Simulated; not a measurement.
Input structure:

```
Ga O
1.0
     8.63747    0.00000    0.00000
     0.00000    4.98460    0.00000
    -3.14788    0.00000    4.47462
Ga O
8 12
Cartesian
  4.7876 3.7385 4.1784
  3.4468 1.2462 2.5336
  5.0207 3.7385 0.2963
  6.3615 1.2462 1.9411
  0.4689 1.2462 4.1784
  -0.8719 3.7385 2.5336
  0.7020 1.2462 0.2963
  2.0428 3.7385 1.9411
  3.5318 4.7173 1.1187
  6.5392 4.4952 1.1187
  4.8430 2.0029 1.1187
  -2.3609 2.7596 3.3560
  3.2691 2.9817 3.3560
  4.9653 0.4894 3.3560
  7.8505 2.2250 1.1187
  2.2205 2.0029 1.1187
  0.5243 4.4952 1.1187
  1.9578 0.2673 3.3560
  -1.0496 0.4894 3.3560
  0.6465 2.9817 3.3560
```

Q: What crystal do these data define?

A: The material is Ga2O3. Space group C2/c (No. 15), lattice base-centred monoclinic. In the cell are 8 Ga, 12 O, which makes 4 formula units. Around each Ga lie six O in a distorted octahedral arrangement at 1.89 to 2.13 Å. O is coordinated by four Ga at 1.89 to 2.13 Å. The bonds build a three-dimensional framework.

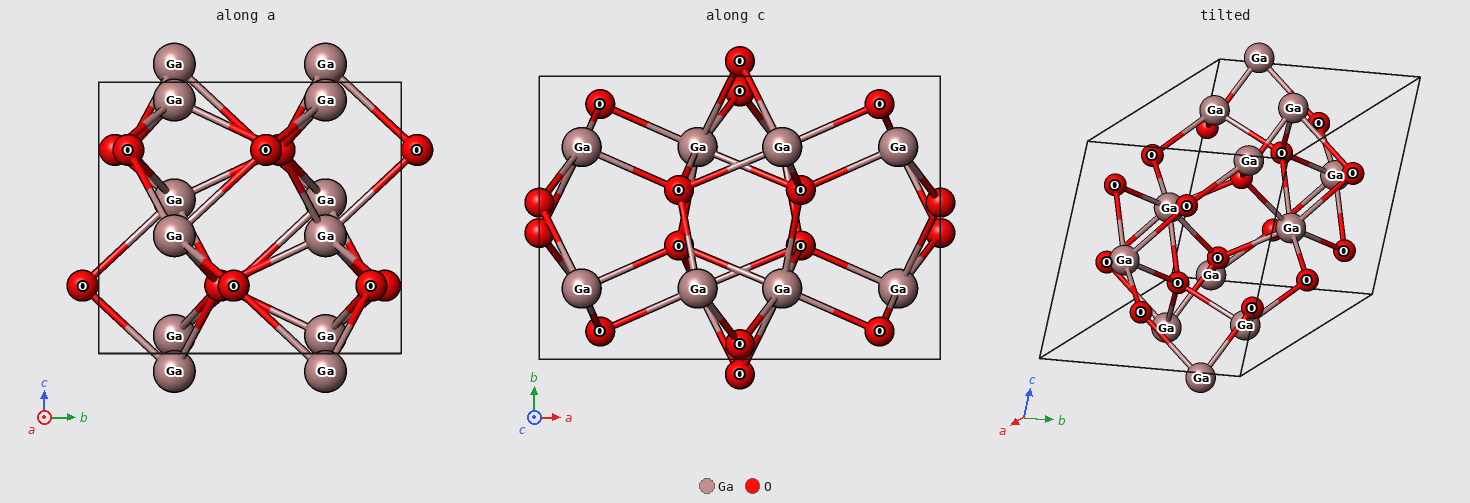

A ball-and-stick rendering, viewed along the a axis, along the c axis and slightly off an axis. The outline marks the conventional unit cell. Colours: gallium pink, oxygen red.

Origin of the cell: a structure as deposited in the Crystallography Open Database. The cell was then strained or its atoms displaced on purpose. The program was used for an electronic-structure calculation on it.

Run time: the r2SCAN single point behind this (10 atoms in its input) took 15 s on 2 threads of virtual AMD Turin (Zen 5), with a peak memory of 0.89 GiB. Launch command: `dft run input.yaml --threads 2 --pin off --max-ram 5120MiB --backend cpu --events-out ev --progress --plain --runs-dir out`. The host was shared, so the time is rough. The program was a development build.
